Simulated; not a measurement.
## PbO: geometry relaxation

System: PbO (8 atoms in the cell).
Method: DFT PBE, scalar-relativistic, plane waves, PAW, no spin polarisation.

The structure derives from an entry of the Crystallography Open Database. Figures and captions count atoms from 1; the log counts them from 0 in places.

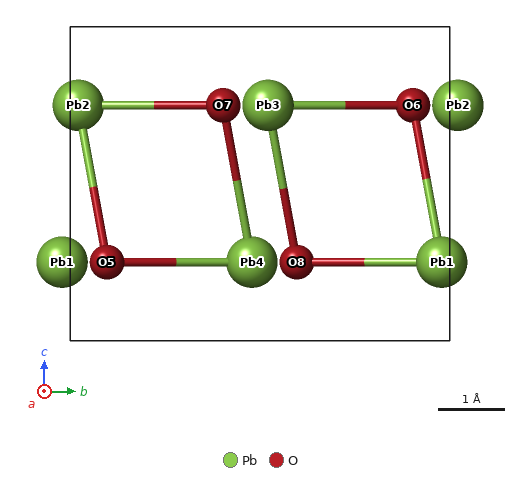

*The structure as given in the input (ball-and-stick view of the cell of the calculation, along the a axis; atoms are numbered from 1 in the order of the input).*

Near neighbours in the crystal (not all of them lie inside the picture): Pb has 4 O at 2.26 to 2.50 Å; O has 4 Pb at 2.26 to 2.50 Å.

The input:
```yaml
crystal:
  lattice:
    - [6.384278652, 0.0, 0.0]
    - [0.0, 5.8139545175, 0.0]
    - [0.0, 0.0, 4.8040668988]
  atoms:
    - { symbol: Pb, position: [0.2120055566, 0.9786400349, 0.25] }
    - { symbol: Pb, position: [0.7879944434, 0.0213599651, 0.75] }
    - { symbol: Pb, position: [0.2120055566, 0.5213599651, 0.75] }
    - { symbol: Pb, position: [0.7879944434, 0.4786400349, 0.25] }
    - { symbol: O, position: [0.8751205894, 0.09705136, 0.25] }
    - { symbol: O, position: [0.1248794106, 0.90294864, 0.75] }
    - { symbol: O, position: [0.8751205894, 0.40294864, 0.75] }
    - { symbol: O, position: [0.1248794106, 0.59705136, 0.25] }
basis:
  ecutwfc: 420
kpoints:
  mp_grid: { grid: [4, 6, 6] }
hamiltonian:
  xc: pbe
scf:
  occupations: { method: gaussian, width: 0.02 }
output:
  forces: true
  stress: true
  eigenvalues: true
  write_density: true
  write_potential: true
  elf: true
  volumetric_format: npy
relax:
  adjacent_minimum: "off"
  f_tol: 0.005
  max_steps: 80
  cell: { stress_tol: 0.05 }
```

Machine: 2 threads of Arm Neoverse N1, 54 GiB of memory available, shared host.

Run as:
```bash
dft run input.yaml --threads 2 --pin off --max-ram 5120MiB --backend cpu --events-out ev --progress --plain --runs-dir out
```

Log:
```
Engine: dft, aarch64-unknown-linux-gnu
Pseudopotentials: kind: paw
Pseudopotential: Pb, paw, valence charge 14, recommended cutoff 420 eV (normal), Pb.paw
Pseudopotential: O, paw, valence charge 6, recommended cutoff 420 eV (normal), O.paw
Functional definition: PBE
  parameter kappa = 0.804
  parameter beta = 0.06672455060314922
  exchange = pbe_x(kappa = kappa, mu = beta*pi^2/3)
  correlation = pbe_c(beta = beta)
Crystal: 8 atoms, lattice volume = 178.317 Å³
Basis set: ecut = 420 eV, 3507 PW (Γ), exchange–correlation on 90×80×72 points (8 copies of the dense FFT grid, shifted against one another)
Bands: 48, of which v1, the nominal top of the filled ones, is band 40 counted from 1 (39 counted from 0)
Symmetry: 8 space group operations
Space group: Pbcm (ITA 57), of the structure as read, at distance tolerance 5.6e-5 Å
k-points: 48 of 144
Non-local potential: Pb, projectors of the file, l = 0: 2, l = 1: 2, l = 2: 2, l = 3: 2
Non-local potential: O, projectors of the file, l = 0: 2, l = 1: 2, l = 2: 1
PAW form: soft (Blöchl's): semilocal exchange-correlation on the pseudo side does not see the compensation charge
PAW one-centre angular grid: Pb, 590 points (default); XC on 64 Gauss nodes
PAW one-centre angular grid: O, 110 points (default); XC on 64 Gauss nodes
Initial density: superposition of atomic densities (neutral atoms: chi_scale 0, normalization atom), corrected by the library's trained network
Initial wavefunctions: pseudopotential atomic-orbital guess
Functional: x = pbe(κ = 0.804, μ = 0.2195149727645171), c = pbe(β = 0.06672455060314922)
SCF iter   1: F=—  HF=-49894.155665 eV  |F-HF|=—  |Δ(HF+E_count)|=         —  Δρ=1.68e-3  dr2=5.91e-3  ethr=1.77e-3  ⟨swp⟩=7.4  Hψ=10113  notcnv=0  defer=1
preconditioner: auto → Resta (q_TF=auto, 2.387 Å⁻¹)  ε∞=3.7  [insulator: Δε(μ)=2.319 eV  Ē_g=15.062 eV  σ=0.020 eV  W_gap=1.00  n_scr=42 (ndim 8)  ℏωp=24.9 eV  f_vac=0.116  D(μ)=0.00/eV (n_scr^D=0)  ε∞_Penn≈3.7]
SCF iter   2: F=—  HF=-49894.157566 eV  |F-HF|=—  |Δ(HF+E_count)|=   1.90e-3  Δρ=9.70e-4  dr2=1.09e-3  ethr=7.39e-6  ⟨swp⟩=2.9  Hψ=5085  notcnv=0  defer=147
SCF iter   3: F=—  HF=-49894.157994 eV  |F-HF|=—  |Δ(HF+E_count)|=   4.28e-4  Δρ=4.60e-4  dr2=3.79e-4  ethr=1.36e-6  ⟨swp⟩=2.0  Hψ=2998  notcnv=0  defer=147
SCF iter   4: F=—  HF=-49894.158173 eV  |F-HF|=—  |Δ(HF+E_count)|=   1.79e-4  Δρ=1.47e-4  dr2=4.47e-5  ethr=4.74e-7  ⟨swp⟩=2.0  Hψ=2909  notcnv=0  defer=147
SCF iter   5: F=—  HF=-49894.158221 eV  |F-HF|=—  |Δ(HF+E_count)|=   4.78e-5  Δρ=3.67e-5  dr2=2.70e-6  ethr=5.59e-8  ⟨swp⟩=2.0  Hψ=2921  notcnv=0  defer=147
SCF iter   6: F=—  HF=-49894.158225 eV  |F-HF|=—  |Δ(HF+E_count)|=   3.43e-6  Δρ=7.78e-6  dr2=1.57e-7  ethr=3.38e-9  ⟨swp⟩=2.1  Hψ=3349  notcnv=0  defer=147
SCF iter   7: F=-49894.158225 eV  HF=-49894.158225 eV  |F-HF|=3.52e-9  |Δ(HF+E_count)|=   2.45e-7  Δρ=2.15e-6  dr2=1.43e-8  ethr=1.25e-10  ⟨swp⟩=15.1  Hψ=18346  notcnv=0
SCF 1 converged in 7 iterations: F = -49894.158225 eV  dr2 = 1.43e-8
  greatest PAW one-centre occupation: 0.983 electrons in one spin orbital (limit 2), on the Pb atom at site 1 (counted from 0), in its partial waves of l = 2
relax step   1: F+E_penalty+E_count = -49894.15822487 eV  Δ(F+E_penalty+E_count) = +0.000e0 eV  max|allowed force component| = 2.655e-3 eV/Å  Δτ_max = 0.0000 Å  P = +0.011 GPa  Ω = 178.317 Å³  (7 SCF iters, dr2 threshold 1.00e-7 eV, accepted)
Initial density: handed on by an earlier stage of this run
Initial wavefunctions: pseudopotential atomic-orbital guess (no wavefunctions were taken with the density)
iter 1 solved again at ethr=8.68e-8 eV; its pass at ethr=3.10e-3 eV (dr2=6.94e-5 eV) is discarded
SCF iter   1: F=—  HF=-49894.158201 eV  |F-HF|=—  |Δ(HF+E_count)|=         —  Δρ=3.25e-6  dr2=2.22e-8  ethr=8.68e-8  ⟨swp⟩=4.0  Hψ=17022  notcnv=0
preconditioner: auto → Resta (q_TF=auto, 2.387 Å⁻¹)  ε∞=3.7  [insulator: Δε(μ)=2.301 eV  Ē_g=15.057 eV  σ=0.020 eV  W_gap=1.00  n_scr=42 (ndim 8)  ℏωp=24.9 eV  f_vac=0.117  D(μ)=0.00/eV (n_scr^D=0)  ε∞_Penn≈3.7]
SCF iter   2: F=—  HF=-49894.158225 eV  |F-HF|=—  |Δ(HF+E_count)|=   2.38e-5  Δρ=2.73e-6  dr2=1.17e-8  ethr=2.77e-11  ⟨swp⟩=3.4  Hψ=5527  notcnv=0
SCF iter   3: F=—  HF=-49894.158225 eV  |F-HF|=—  |Δ(HF+E_count)|=  1.96e-10  Δρ=9.91e-7  dr2=2.94e-9  ethr=1.46e-11  ⟨swp⟩=2.0  Hψ=2876  notcnv=0
SCF iter   4: F=—  HF=-49894.158225 eV  |F-HF|=—  |Δ(HF+E_count)|=   4.17e-9  Δρ=8.92e-7  dr2=9.58e-10  ethr=3.67e-12  ⟨swp⟩=2.4  Hψ=3576  notcnv=0
SCF iter   5: F=—  HF=-49894.158225 eV  |F-HF|=—  |Δ(HF+E_count)|=  6.55e-11  Δρ=4.37e-7  dr2=1.78e-10  ethr=1.20e-12  ⟨swp⟩=2.0  Hψ=2846  notcnv=0
SCF iter   6: F=-49894.158225 eV  HF=-49894.158225 eV  |F-HF|=2.91e-11  |Δ(HF+E_count)|=  7.28e-11  Δρ=1.01e-7  dr2=8.41e-12  ethr=1.00e-12  ⟨swp⟩=7.7  Hψ=11956  notcnv=0
SCF 2 converged in 6 iterations: F = -49894.158225 eV  dr2 = 8.41e-12
relax step   2: F+E_penalty+E_count = -49894.15822488 eV  Δ(F+E_penalty+E_count) = -7.189e-9 eV  max|allowed force component| = 2.641e-3 eV/Å  Δτ_max = 0.0000 Å  P = +0.011 GPa  Ω = 178.317 Å³  stress off target by 3.12e-2 GPa  SCF on the basis re-selected at this cell (its energy is not comparable with the rows above)  (6 SCF iters)
```

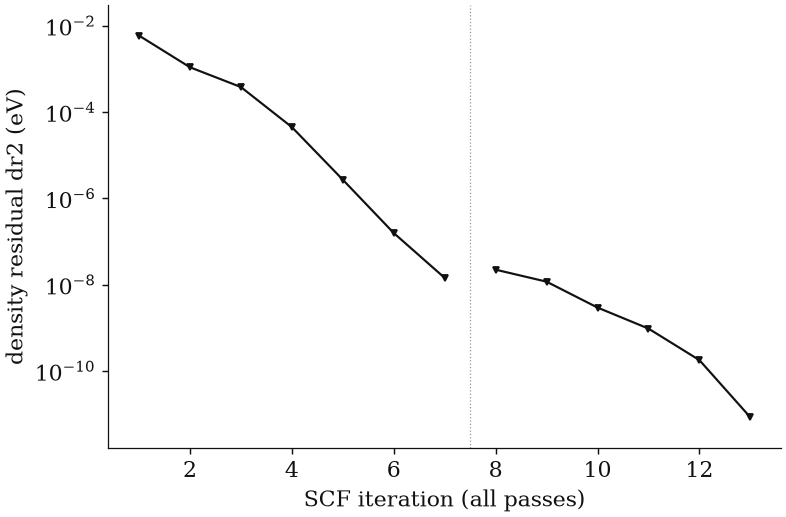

*Convergence of the self-consistent field: density residual dr2 against the SCF iteration. The dotted lines part the SCF passes of the relaxation: geometry steps, rejected trials and re-solves on a re-selected basis.*

The passes take 7 and 6 iterations.

```
basis re-selected at this cell: Δ(F+E_penalty+E_count) = -7.189e-9 eV, ΔP = +0.000 GPa vs the last step (what re-selecting the basis moved, of the pressure what is left beyond the Pulay correction that the steps carried, after the strain that the cell walked since its last selection, with what the two solves' SCF thresholds leave and, on support functions, any second-order correction that the steps lacked; it is no measure of the basis error at this ecutwfc). This SCF's stress stands 3.12e-2 GPa from its target on what of the cell is left free (relax.cell.stress_tol is 5.00e-2 GPa) and its largest allowed force component is 2.64e-3 eV/Å (relax.f_tol is 5.00e-3 eV/Å): within both
SCF converged after 6 iterations
Free energy (F): -49894.158225 eV
Harris-Foulkes:  -49894.158225 eV  (|F-HF|=2.91e-11)
Internal energy: -49894.158225 eV  (E = F + TS)
E sigma→0 (E₀):  -49894.158225 eV
Fermi energy:    7.667291 eV
--- Per-component energies (eV) ---
  E_band       = -317.121779
  E_kinetic    = 1848.455616
  E_local      = -7207.565009  (includes V_loc(G=0)·N_el)
  E_nonlocal   = 1595.233845
  E_hartree    = 2915.293777
  E_xc         = -1176.435474
  E_vxc        = -903.721064  (∫ρ·V_xc dr)
  E_paw        = -42253.891483  (= ΣΔE_a)
  E_vpaw       = -1480.122439  (= ΣTr[D̂ρ^β])
  E_aug_tail   = 0.009601  (compensation charges beyond the density's cutoff)
  E_ewald      = -5615.259099
  E_smearing   = -0.000000  (= −TS)
  E_closure    = 0.000000  (closes the sum)
  Σ components = -49894.158225   (vs F -49894.158225, Δ=0.00e0)
--- Forces (eV/Å), atoms counted from 1 ---
  atom   1  Pb    -0.00189019     0.00264054     0.00000000
  atom   2  Pb     0.00189019    -0.00264054    -0.00000000
  atom   3  Pb    -0.00189019    -0.00264054     0.00000000
  atom   4  Pb     0.00189019     0.00264054     0.00000000
  atom   5  O     -0.00075175     0.00155384    -0.00000000
  atom   6  O      0.00075175    -0.00155384     0.00000000
  atom   7  O     -0.00075175    -0.00155384     0.00000000
  atom   8  O      0.00075175     0.00155384    -0.00000000
  max |Σ_I F_I| component: 1.30e-18 eV/Å
--- Stress (GPa, compression-positive) ---
        0.031154       0.000000       0.000000
        0.000000       0.008190       0.000000
        0.000000       0.000000      -0.007524
  P = ⅓ Tr σ = 0.0106 GPa (0.106 kbar)
--- Band table (eV; the first three rows and the last of 48) ---
  k-point 0: bands = ["-10.8243", "-10.8010", "-10.7217", "-10.6242", "-8.9828", "-8.9476", "-8.9415", "-8.9241", "-8.8920", "-8.8785", "-8.8646", "-8.8354", "-8.8027", "-8.7949", "-8.7643", "-8.7550", "-8.7538", "-8.7425", "-8.7339", "-8.7186", "-8.7035", "-7.7439", "-7.7346", "-7.6093", "-0.3677", "0.0205", "0.7419", "0.8993", "2.3420", "2.8293", "3.0145", "3.8662", "4.1101", "4.7309", "4.7732", "4.8934", "5.3245", "5.4498", "6.3377", "6.5171", "9.7227", "9.8613", "11.3674", "11.4774", "11.9180", "12.1631", "13.0084", "13.4888"]
  k-point 1: bands = ["-10.7895", "-10.7479", "-10.6986", "-10.6001", "-8.9695", "-8.9447", "-8.9391", "-8.9145", "-8.8843", "-8.8738", "-8.8681", "-8.8345", "-8.8050", "-8.7993", "-8.7713", "-8.7617", "-8.7549", "-8.7461", "-8.7371", "-8.7329", "-8.6928", "-7.7666", "-7.7588", "-7.7412", "-0.5221", "-0.2425", "0.5095", "0.6122", "2.9151", "3.0186", "3.0555", "4.2863", "4.5334", "4.5503", "4.6525", "4.9225", "5.3397", "5.7646", "6.1715", "6.5030", "9.7925", "10.0517", "11.1131", "11.4777", "11.6952", "12.0205", "12.8424", "13.1260"]
  k-point 2: bands = ["-10.7118", "-10.6566", "-10.6315", "-10.5538", "-8.9379", "-8.9343", "-8.9322", "-8.8860", "-8.8710", "-8.8698", "-8.8610", "-8.8295", "-8.8129", "-8.8104", "-8.7933", "-8.7812", "-8.7629", "-8.7545", "-8.7511", "-8.7504", "-8.6240", "-8.0647", "-7.8150", "-7.8108", "-0.7934", "-0.6731", "0.1340", "0.3154", "3.2108", "3.2751", "4.0336", "4.3922", "4.5306", "4.6404", "5.1793", "5.1867", "5.6032", "5.7665", "6.0883", "6.4633", "10.0242", "10.6305", "10.7790", "11.2238", "11.3856", "11.6547", "11.7617", "12.2138"]
  k-point 47: bands = ["-10.5838", "-10.5838", "-10.5838", "-10.5838", "-8.9162", "-8.9162", "-8.9162", "-8.9162", "-8.8704", "-8.8704", "-8.8704", "-8.8704", "-8.7758", "-8.7758", "-8.7758", "-8.7758", "-8.7488", "-8.7488", "-8.7488", "-8.7488", "-8.1917", "-8.1917", "-8.1917", "-8.1917", "-0.5674", "-0.5674", "-0.5674", "-0.5674", "4.4763", "4.4763", "4.4763", "4.4763", "5.0821", "5.0821", "5.0821", "5.0821", "5.9980", "5.9980", "5.9980", "5.9980", "8.9990", "8.9990", "8.9990", "8.9990", "12.9500", "12.9500", "12.9500", "12.9500"]
--- Relaxed structure (1 steps of the walk, 1 accepted, 1 SCFs on fresh bases) ---
  F+E_penalty+E_count = -49894.15822488 eV   max|allowed force component| = 2.641e-3 eV/Å   (the final SCF, on the basis selected at the relaxed cell)
  cell:  # Å, volume = 178.3169 Å³
    - [6.384278652, 0.0, 0.0]
    - [0.0, 5.8139545175, 0.0]
    - [0.0, 0.0, 4.8040668988]
  atoms:
    - { symbol: Pb, position: [0.21200555660000003, 0.9786400348999998, 0.25] }
    - { symbol: Pb, position: [0.7879944434000001, 0.021359965099999996, 0.75] }
    - { symbol: Pb, position: [0.21200555660000003, 0.5213599651, 0.75] }
    - { symbol: Pb, position: [0.7879944434000001, 0.47864003489999996, 0.25] }
    - { symbol: O, position: [0.8751205894000001, 0.09705136, 0.25] }
    - { symbol: O, position: [0.1248794106, 0.9029486399999997, 0.75] }
    - { symbol: O, position: [0.8751205894000001, 0.40294864, 0.75] }
    - { symbol: O, position: [0.1248794106, 0.5970513599999999, 0.25] }
```

Trajectory as extended XYZ (Å, eV, eV/Å), 2 frames, from step=1 to step=2:
```
8
Lattice="6.3843 0.0000 0.0000 0.0000 5.8140 0.0000 0.0000 0.0000 4.8041" Properties=species:S:1:pos:R:3:forces:R:3 step=1 energy=-49894.15822 pressure_GPa=0.01
Pb    1.3535    5.6898    1.2010   -0.0019   0.0027   0.0000
Pb    5.0308    0.1242    3.6031    0.0019  -0.0027   0.0000
Pb    1.3535    3.0312    3.6031   -0.0019  -0.0027   0.0000
Pb    5.0308    2.7828    1.2010    0.0019   0.0027   0.0000
O     5.5870    0.5643    1.2010   -0.0008   0.0015   0.0000
O     0.7973    5.2497    3.6031    0.0008  -0.0015   0.0000
O     5.5870    2.3427    3.6031   -0.0008  -0.0015   0.0000
O     0.7973    3.4712    1.2010    0.0008   0.0015   0.0000
8
Lattice="6.3843 0.0000 0.0000 0.0000 5.8140 0.0000 0.0000 0.0000 4.8041" Properties=species:S:1:pos:R:3:forces:R:3 step=2 energy=-49894.15822 pressure_GPa=0.01
Pb    1.3535    5.6898    1.2010   -0.0019   0.0026   0.0000
Pb    5.0308    0.1242    3.6031    0.0019  -0.0026   0.0000
Pb    1.3535    3.0312    3.6031   -0.0019  -0.0026   0.0000
Pb    5.0308    2.7828    1.2010    0.0019   0.0026   0.0000
O     5.5870    0.5643    1.2010   -0.0008   0.0016   0.0000
O     0.7973    5.2497    3.6031    0.0008  -0.0016   0.0000
O     5.5870    2.3427    3.6031   -0.0008  -0.0016   0.0000
O     0.7973    3.4712    1.2010    0.0008   0.0016   0.0000
```

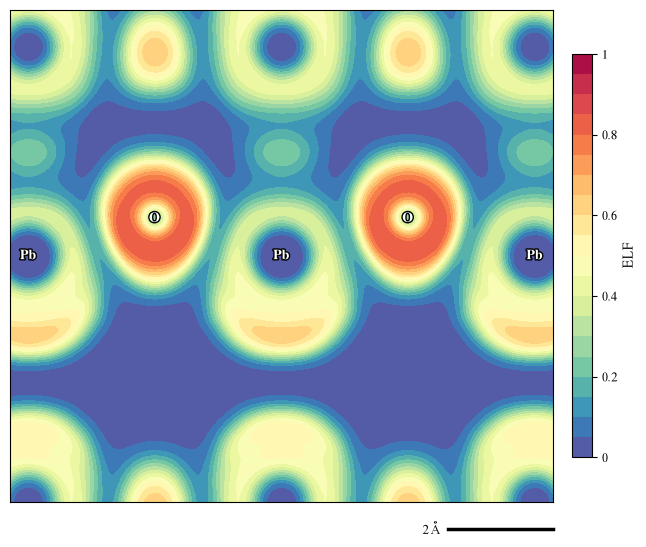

*Electron localisation function on the (11̄0) plane of the conventional cell.*

Atoms in the plane: Pb and O. Pb–O (2.50 Å): the ELF is about 0.15 at the midpoint. The plotted fields are those of the smooth pseudo-waves, so they aren't physical inside the PAW spheres.

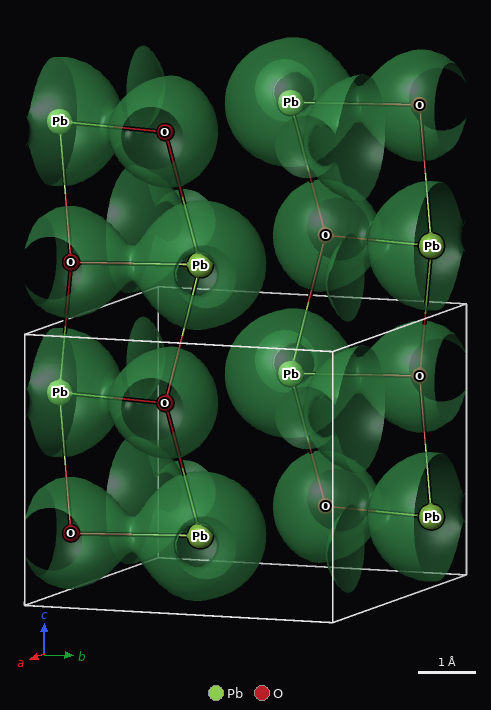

*Isosurface of the valence charge density (pseudo) at 0.4 e/Å³ (green), seen slightly off an axis. Sticks mark near contacts. The outline is the cell set on symmetry axes.*

At this value the density is joined into chains; it holds about 80 % of the electrons treated as valence (semicore included). It is pinched off along the Pb–O (2.50 Å) contacts. On the grid the lowest density along these lines, outside the cores, is 0.5 e/Å³ (Pb–O, 2.26 Å) and 0.3 e/Å³ (Pb–O, 2.50 Å).

Results in brief:

| quantity | value |
| --- | --- |
| outcome | converged |
| space group (tolerance 0.01 Å) | Pbcm (57) |
| electrons treated | 80 |
| free energy | −49894.1582 eV |
| Fermi energy | 7.667 eV |
| gap on the k-point mesh | 2.30 eV |
| pressure | 0.01 GPa |
| final volume | 178.32 Å³ |
| largest force (length of the vector) at the end | 0.003 eV/Å |
| final cell | a = 6.384 Å, b = 5.814 Å, c = 4.804 Å, α = 90.00°, β = 90.00°, γ = 90.00° |
| wall time | 71 s (CPU time 2.3 min) |
| peak memory | 0.63 GiB |

Spin–orbit coupling is left out, which matters for Pb.
